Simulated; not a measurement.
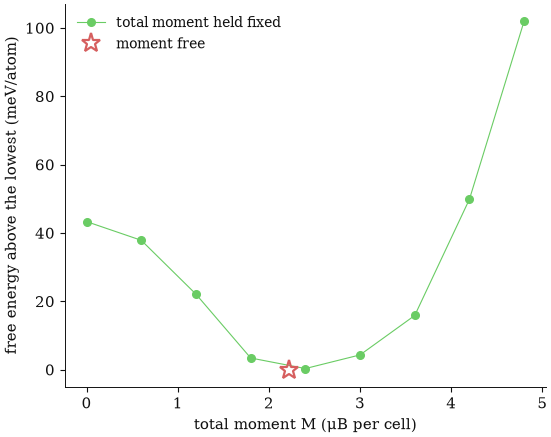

Fixed-spin-moment scan.
System: FeN (P6_3/mmc, 4 atoms in the cell; far from its equilibrium volume).
Method: DFT, r2SCAN, PAW, plane waves, scalar-relativistic; cutoff 500 eV, 8×8×5 k-mesh, Fermi–Dirac smearing of 0.1 eV, collinear spins.

Question: What does the curve say about the magnetic state?

Answer: Among the held moments the energy is lowest at M = 2.4 μB. The best free run ends at M = 2.2 μB, at or below every held value. Antiparallel orders weren't tried, and these are the states found from these starts; lower ones may exist.

Question: How far does the point at M = 0 lie above the minimum?

Answer: About 43 meV/atom. That run is non-magnetic, so this is the energy of forming the moments, not the difference to an antiparallel order, which the scan doesn't reach.

Time and hardware: 11 timed runs behind this (inputs of 4 atoms) needed 2.6 to 12 s of wall time each (median 5.6 s), on 2 threads of Arm Neoverse V2. The hosts were shared, and the program was a development build.
